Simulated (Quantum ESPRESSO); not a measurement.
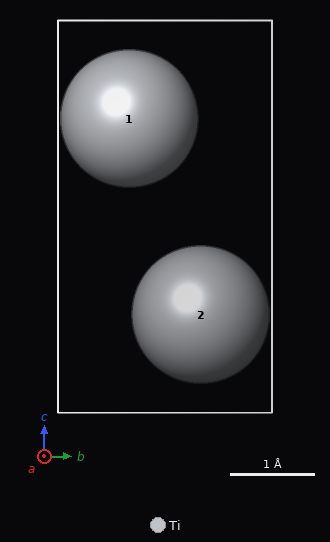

Fig. 1: The structure (spheres-only view of the cell of the calculation, along the a axis; atoms are numbered from 1 in the order of the input).

**Run report: Ti, single-point calculation (part 1 of 2)**

- system: Ti (P6₃/mmc, 2 atoms in the cell)
- method: Kohn-Sham DFT of a periodic cell, PBEsol, GBRV 1.5 PBEsol, no spin polarisation (Quantum ESPRESSO 7.5)

The structure derives from an entry of the Crystallography Open Database.

What the program printed
```
This program is part of the open-source Quantum ESPRESSO suite
     for quantum simulation of materials; please cite
         "P. Giannozzi et al., J. Phys.:Condens. Matter 21 395502 (2009);
         "P. Giannozzi et al., J. Phys.:Condens. Matter 29 465901 (2017);
         "P. Giannozzi et al., J. Chem. Phys. 152 154105 (2020);
          URL
     in publications or presentations arising from this work. More details at

     Message from routine setup:
     using ibrav=0 with symmetry is DISCOURAGED, use correct ibrav instead

     K-points division:     npool     =       2
     Subspace diagonalization in iterative solution of the eigenvalue problem:
     a serial algorithm will be used

     G-vector sticks info
     --------------------
     sticks:   dense  smooth     PW     G-vecs:    dense   smooth      PW
     Sum         769     379    121                27449     9715    1713

     Using Slab Decomposition

     bravais-lattice index     =            0
     lattice parameter (alat)  =       8.0000  a.u.
     unit-cell volume          =     238.0220 (a.u.)^3
     number of atoms/cell      =            2
     number of atomic types    =            1
     number of electrons       =        24.00
     number of Kohn-Sham states=           19
     kinetic-energy cutoff     =      45.0000  Ry
     charge density cutoff     =     360.0000  Ry
     scf convergence threshold =      4.0E-10
     mixing beta               =       0.5000
     number of iterations used =            8  plain     mixing
     Exchange-correlation= SLA  PW   PSX  PSC
                           (   1   4  10   8   0   0   0)

     celldm(1)=   8.000000  celldm(2)=   0.000000  celldm(3)=   0.000000
     celldm(4)=   0.000000  celldm(5)=   0.000000  celldm(6)=   0.000000

     crystal axes: (cart. coord. in units of alat)
               a(1) = (   0.696837   0.000000   0.000000 )
               a(2) = (  -0.348418   0.603478   0.000000 )
               a(3) = (   0.000000   0.000000   1.105490 )

     reciprocal axes: (cart. coord. in units 2 pi/alat)
               b(1) = (  1.435057  0.828530 -0.000000 )
               b(2) = (  0.000000  1.657061  0.000000 )
               b(3) = (  0.000000 -0.000000  0.904576 )

     PseudoPot. # 1 for Ti read from file:
     ti_pbesol_v1.4.uspp.F.UPF
     Pseudo is Ultrasoft + core correction, Zval = 12.0
     Generated by new atomic code, or converted to UPF format
     Using radial grid of  851 points,  6 beta functions with:
                l(1) =   0
                l(2) =   0
                l(3) =   1
                l(4) =   1
                l(5) =   2
                l(6) =   2
     Q(r) pseudized with  6 coefficients,  rinner =    1.000   1.000   1.000
                                                       1.000   1.000

     atomic species   valence    mass     pseudopotential
     Ti               12.00    47.86700     Ti( 1.00)

     24 Sym. Ops., with inversion, found (12 have fractional translation)

   Cartesian axes

     site n.     atom                  positions (alat units)
         1        Ti     tau(   1) = (   0.3484183   0.2011594   0.8291173  )
         2        Ti     tau(   2) = (  -0.0000000   0.4023187   0.2763724  )

     number of k points=    56  Fermi-Dirac smearing, width (Ry)=  0.0037
                       cart. coord. in units 2pi/alat
        k(    1) = (   0.0000000   0.0000000   0.0000000), wk =   0.0033333
        k(    2) = (   0.0000000   0.0000000   0.1507627), wk =   0.0066667
        k(    3) = (   0.0000000   0.0000000   0.3015255), wk =   0.0066667
        k(    4) = (   0.0000000   0.0000000  -0.4522882), wk =   0.0033333
        k(    5) = (   0.0000000   0.1657061   0.0000000), wk =   0.0200000
        k(    6) = (   0.0000000   0.1657061   0.1507627), wk =   0.0400000
        k(    7) = (   0.0000000   0.1657061   0.3015255), wk =   0.0400000
        k(    8) = (   0.0000000   0.1657061  -0.4522882), wk =   0.0200000
        k(    9) = (   0.0000000   0.3314122   0.0000000), wk =   0.0200000
        k(   10) = (   0.0000000   0.3314122   0.1507627), wk =   0.0400000
        k(   11) = (   0.0000000   0.3314122   0.3015255), wk =   0.0400000
        k(   12) = (   0.0000000   0.3314122  -0.4522882), wk =   0.0200000
        k(   13) = (   0.0000000   0.4971183   0.0000000), wk =   0.0200000
        k(   14) = (   0.0000000   0.4971183   0.1507627), wk =   0.0400000
        k(   15) = (   0.0000000   0.4971183   0.3015255), wk =   0.0400000
        k(   16) = (   0.0000000   0.4971183  -0.4522882), wk =   0.0200000
        k(   17) = (   0.0000000   0.6628244   0.0000000), wk =   0.0200000
        k(   18) = (   0.0000000   0.6628244   0.1507627), wk =   0.0400000
        k(   19) = (   0.0000000   0.6628244   0.3015255), wk =   0.0400000
        k(   20) = (   0.0000000   0.6628244  -0.4522882), wk =   0.0200000
        k(   21) = (   0.0000000  -0.8285305   0.0000000), wk =   0.0100000
        k(   22) = (   0.0000000  -0.8285305   0.1507627), wk =   0.0200000
        k(   23) = (   0.0000000  -0.8285305   0.3015255), wk =   0.0200000
        k(   24) = (   0.0000000  -0.8285305  -0.4522882), wk =   0.0100000
        k(   25) = (   0.1435057   0.2485591   0.0000000), wk =   0.0200000
        k(   26) = (   0.1435057   0.2485591   0.1507627), wk =   0.0400000
        k(   27) = (   0.1435057   0.2485591   0.3015255), wk =   0.0400000
        k(   28) = (   0.1435057   0.2485591  -0.4522882), wk =   0.0200000
        k(   29) = (   0.1435057   0.4142652   0.0000000), wk =   0.0400000
        k(   30) = (   0.1435057   0.4142652   0.1507627), wk =   0.0800000
        k(   31) = (   0.1435057   0.4142652   0.3015255), wk =   0.0800000
        k(   32) = (   0.1435057   0.4142652  -0.4522882), wk =   0.0400000
        k(   33) = (   0.1435057   0.5799713   0.0000000), wk =   0.0400000
        k(   34) = (   0.1435057   0.5799713   0.1507627), wk =   0.0800000
        k(   35) = (   0.1435057   0.5799713   0.3015255), wk =   0.0800000
        k(   36) = (   0.1435057   0.5799713  -0.4522882), wk =   0.0400000
        k(   37) = (   0.1435057   0.7456774   0.0000000), wk =   0.0400000
        k(   38) = (   0.1435057   0.7456774   0.1507627), wk =   0.0800000
        k(   39) = (   0.1435057   0.7456774   0.3015255), wk =   0.0800000
        k(   40) = (   0.1435057   0.7456774  -0.4522882), wk =   0.0400000
        k(   41) = (   0.2870114   0.4971183   0.0000000), wk =   0.0200000
        k(   42) = (   0.2870114   0.4971183   0.1507627), wk =   0.0400000
        k(   43) = (   0.2870114   0.4971183   0.3015255), wk =   0.0400000
        k(   44) = (   0.2870114   0.4971183  -0.4522882), wk =   0.0200000
        k(   45) = (   0.2870114   0.6628244   0.0000000), wk =   0.0400000
        k(   46) = (   0.2870114   0.6628244   0.1507627), wk =   0.0800000
        k(   47) = (   0.2870114   0.6628244   0.3015255), wk =   0.0800000
        k(   48) = (   0.2870114   0.6628244  -0.4522882), wk =   0.0400000
        k(   49) = (   0.2870114   0.8285305   0.0000000), wk =   0.0200000
        k(   50) = (   0.2870114   0.8285305   0.1507627), wk =   0.0400000
        k(   51) = (   0.2870114   0.8285305   0.3015255), wk =   0.0400000
        k(   52) = (   0.2870114   0.8285305  -0.4522882), wk =   0.0200000
        k(   53) = (   0.4305171   0.7456774   0.0000000), wk =   0.0200000
        k(   54) = (   0.4305171   0.7456774   0.1507627), wk =   0.0400000
        k(   55) = (   0.4305171   0.7456774   0.3015255), wk =   0.0400000
        k(   56) = (   0.4305171   0.7456774  -0.4522882), wk =   0.0200000

     Dense  grid:    27449 G-vectors     FFT dimensions: (  36,  36,  54)

     Smooth grid:     9715 G-vectors     FFT dimensions: (  24,  24,  40)

     Check: negative core charge=   -0.000016

     Initial potential from superposition of free atoms

     starting charge      21.9999, renormalised to      24.0000

     negative rho (up, down):  2.107E-03 0.000E+00
     Starting wfcs are   20 randomized atomic wfcs

     Self-consistent Calculation

     iteration #  1     ecut=    45.00 Ry     beta= 0.50
     Davidson diagonalization with overlap
     ethr =  1.00E-02,  avg # of iterations =  3.6

     negative rho (up, down):  2.254E-03 0.000E+00

     total energy              =    -237.97167762 Ry
     estimated scf accuracy    <       1.28762051 Ry

     iteration #  2     ecut=    45.00 Ry     beta= 0.50
     Davidson diagonalization with overlap
     ethr =  5.37E-03,  avg # of iterations =  2.7

     negative rho (up, down):  1.828E-03 0.000E+00

     total energy              =    -238.28314796 Ry
     estimated scf accuracy    <       0.01159939 Ry

     iteration #  3     ecut=    45.00 Ry     beta= 0.50
     Davidson diagonalization with overlap
     ethr =  4.83E-05,  avg # of iterations =  4.2

     negative rho (up, down):  1.385E-03 0.000E+00

     total energy              =    -238.28710682 Ry
     estimated scf accuracy    <       0.00297975 Ry

     iteration #  4     ecut=    45.00 Ry     beta= 0.50
     Davidson diagonalization with overlap
     ethr =  1.24E-05,  avg # of iterations =  3.9

     negative rho (up, down):  1.368E-03 0.000E+00

     total energy              =    -238.28778981 Ry
     estimated scf accuracy    <       0.00328032 Ry

     iteration #  5     ecut=    45.00 Ry     beta= 0.50
     Davidson diagonalization with overlap
     ethr =  1.24E-05,  avg # of iterations =  2.4

     negative rho (up, down):  1.359E-03 0.000E+00

     total energy              =    -238.28847018 Ry
     estimated scf accuracy    <       0.00000421 Ry

     iteration #  6     ecut=    45.00 Ry     beta= 0.50
     Davidson diagonalization with overlap
     ethr =  1.75E-08,  avg # of iterations =  4.6

     negative rho (up, down):  1.355E-03 0.000E+00

     total energy              =    -238.28849284 Ry
     estimated scf accuracy    <       0.00000487 Ry

     iteration #  7     ecut=    45.00 Ry     beta= 0.50
     Davidson diagonalization with overlap
     ethr =  1.75E-08,  avg # of iterations =  1.0

     negative rho (up, down):  1.352E-03 0.000E+00

     total energy              =    -238.28848979 Ry
     estimated scf accuracy    <       0.00000617 Ry

     iteration #  8     ecut=    45.00 Ry     beta= 0.50
     Davidson diagonalization with overlap
     ethr =  1.75E-08,  avg # of iterations =  2.5

     negative rho (up, down):  1.351E-03 0.000E+00

     total energy              =    -238.28849074 Ry
     estimated scf accuracy    <       0.00000011 Ry

     iteration #  9     ecut=    45.00 Ry     beta= 0.50
     Davidson diagonalization with overlap
     ethr =  4.63E-10,  avg # of iterations =  4.0

     negative rho (up, down):  1.351E-03 0.000E+00

     total energy              =    -238.28849083 Ry
     estimated scf accuracy    <       0.00000003 Ry

     iteration # 10     ecut=    45.00 Ry     beta= 0.50
     Davidson diagonalization with overlap
     ethr =  1.33E-10,  avg # of iterations =  1.0

     negative rho (up, down):  1.352E-03 0.000E+00

     total energy              =    -238.28849082 Ry
     estimated scf accuracy    <       0.00000001 Ry

     iteration # 11     ecut=    45.00 Ry     beta= 0.50
     Davidson diagonalization with overlap
     ethr =  5.77E-11,  avg # of iterations =  3.2

     negative rho (up, down):  1.351E-03 0.000E+00

     total energy              =    -238.28849082 Ry
     estimated scf accuracy    <          5.7E-09 Ry

     iteration # 12     ecut=    45.00 Ry     beta= 0.50
     Davidson diagonalization with overlap
     ethr =  2.36E-11,  avg # of iterations =  2.0

     negative rho (up, down):  1.351E-03 0.000E+00

     total energy              =    -238.28849082 Ry
     estimated scf accuracy    <          4.7E-10 Ry

     iteration # 13     ecut=    45.00 Ry     beta= 0.50
     Davidson diagonalization with overlap
     ethr =  1.95E-12,  avg # of iterations =  3.8

     negative rho (up, down):  1.351E-03 0.000E+00

     End of self-consistent calculation

          k = 0.0000 0.0000 0.0000 (  1201 PWs)   bands (ev):

   -43.5838 -43.4522 -20.2727 -19.6475 -19.6475 -19.5871 -19.5501 -19.5501
     6.8748  10.3806  13.7559  13.8080  13.8080  13.9124  14.2965  14.2965
    14.6431  14.6431  16.1524

          k = 0.0000 0.0000 0.1508 (  1195 PWs)   bands (ev):

   -43.5751 -43.4612 -20.2284 -19.6410 -19.6410 -19.6348 -19.5566 -19.5566
     7.1048  10.2432  13.4127  13.7148  13.7148  13.7871  14.1771  14.1771
    14.8826  14.8826  16.1600

          k = 0.0000 0.0000 0.3015 (  1195 PWs)   bands (ev):

   -43.5512 -43.4854 -20.1064 -19.7638 -19.6232 -19.6232 -19.5745 -19.5745
     7.7581   9.6736  13.0272  13.4677  13.6394  13.6394  13.9269  13.9269
    15.3534  15.3534  16.0814

          k = 0.0000 0.0000-0.4523 (  1194 PWs)   bands (ev):

   -43.5184 -43.5184 -19.9368 -19.9368 -19.5989 -19.5989 -19.5989 -19.5989
     8.7084   8.7084  13.1213  13.1213  13.7150  13.7150  13.7150  13.7150
    15.8017  15.8017  15.8017

          k = 0.0000 0.1657 0.0000 (  1195 PWs)   bands (ev):

   -43.5744 -43.4485 -20.2516 -19.6907 -19.6618 -19.5961 -19.5950 -19.5559
     7.1507  10.5966  13.2854  13.4004  14.0026  14.1305  14.2475  14.4695
    14.4871  14.4954  16.2294

          k = 0.0000 0.1657 0.1508 (  1202 PWs)   bands (ev):

   -43.5660 -43.4570 -20.2110 -19.6830 -19.6587 -19.6548 -19.5836 -19.5630
     7.3742  10.4694  12.9849  13.4065  13.8716  13.8768  14.1567  14.3276
    14.8029  14.8405  16.2174

          k = 0.0000 0.1657 0.3015 (  1198 PWs)   bands (ev):

   -43.5432 -43.4802 -20.0990 -19.7835 -19.6596 -19.6355 -19.6002 -19.5825
     8.0103   9.9017  12.7356  13.3991  13.4826  13.7837  13.9473  14.0781
    15.3035  15.3583  16.0969

          k = 0.0000 0.1657-0.4523 (  1210 PWs)   bands (ev):

   -43.5118 -43.5118 -19.9433 -19.9433 -19.6293 -19.6293 -19.6090 -19.6090
     8.9413   8.9413  12.9541  12.9541  13.6665  13.6665  13.8629  13.8629
    15.7784  15.7784  15.8718

          k = 0.0000 0.3314 0.0000 (  1198 PWs)   bands (ev):

   -43.5489 -43.4394 -20.1926 -19.8048 -19.7092 -19.6979 -19.6233 -19.5723
     7.9276  11.1049  12.4808  12.8493  13.8369  14.1697  14.2182  14.5515
    14.6895  14.9491  16.3721

          k = 0.0000 0.3314 0.1508 (  1206 PWs)   bands (ev):

   -43.5416 -43.4468 -20.1647 -19.7930 -19.7501 -19.6896 -19.6238 -19.5808
     8.1276  11.0163  12.2831  12.9034  13.7118  14.0588  14.0936  14.6776
    14.9389  14.9682  16.3215

          k = 0.0000 0.3314 0.3015 (  1204 PWs)   bands (ev):

   -43.5217 -43.4670 -20.0869 -19.8580 -19.7438 -19.6667 -19.6462 -19.6039
     8.6983  10.4565  12.2702  13.0051  13.3448  13.8419  14.0880  14.4902
    15.3043  15.4625  16.1259

          k = 0.0000 0.3314-0.4523 (  1208 PWs)   bands (ev):

   -43.4944 -43.4944 -19.9763 -19.9763 -19.6920 -19.6920 -19.6354 -19.6354
     9.5436   9.5436  12.6515  12.6515  13.4970  13.4970  14.2360  14.2360
    15.7620  15.7620  16.0764

          k = 0.0000 0.4971 0.0000 (  1214 PWs)   bands (ev):

   -43.5152 -43.4303 -20.1083 -19.9474 -19.8444 -19.7404 -19.6681 -19.5944
     9.0368  11.3817  11.8025  12.4931  13.7521  13.8362  13.9330  15.3328
    15.3615  15.6122  16.4838

          k = 0.0000 0.4971 0.1508 (  1212 PWs)   bands (ev):

   -43.5095 -43.4360 -20.1140 -19.9197 -19.8707 -19.7307 -19.6639 -19.6043
     9.1789  11.3260  11.7619  12.5616  13.5268  13.9294  14.0130  15.3468
    15.4386  15.5213  16.4061

          k = 0.0000 0.4971 0.3015 (  1208 PWs)   bands (ev):

   -43.4940 -43.4516 -20.1022 -19.9758 -19.8121 -19.7042 -19.6785 -19.6312
     9.5836  10.8504  12.0114  12.6590  13.3246  13.8444  14.1965  15.0427
    15.6490  15.7359  16.1974

          k = 0.0000 0.4971-0.4523 (  1210 PWs)   bands (ev):

   -43.4729 -43.4729 -20.0530 -20.0530 -19.7314 -19.7314 -19.6678 -19.6678
    10.1838  10.1838  12.4264  12.4264  13.4947  13.4947  14.5959  14.5959
    15.9185  15.9185  16.3398

          k = 0.0000 0.6628 0.0000 (  1206 PWs)   bands (ev):

   -43.4841 -43.4266 -20.0635 -20.0210 -19.9498 -19.7736 -19.7233 -19.6131
    10.1320  11.1677  11.3681  12.4002  13.5999  13.7200  14.0361  16.0645
    16.2605  16.3433  16.5440

          k = 0.0000 0.6628 0.1508 (  1217 PWs)   bands (ev):

   -43.4803 -43.4304 -20.1225 -20.0003 -19.9253 -19.7630 -19.7084 -19.6240
    10.1324  11.0896  11.5839  12.3207  13.7365  13.8157  14.0439  16.0254
    16.0955  16.2634  16.4917

          k = 0.0000 0.6628 0.3015 (  1215 PWs)   bands (ev):

   -43.4697 -43.4410 -20.1547 -20.0751 -19.8219 -19.7339 -19.7027 -19.6537
    10.2221  10.8396  11.9285  12.4027  13.7409  14.1305  14.1950  15.4267
    16.1747  16.2051  16.3981
```

A run of the PBEsol single point behind this (2 atoms in its input) took 15 s (wall time) on 2 MPI ranks of AMD EPYC 7R43 (Zen 3). The host was shared with other jobs, which can slow a run.
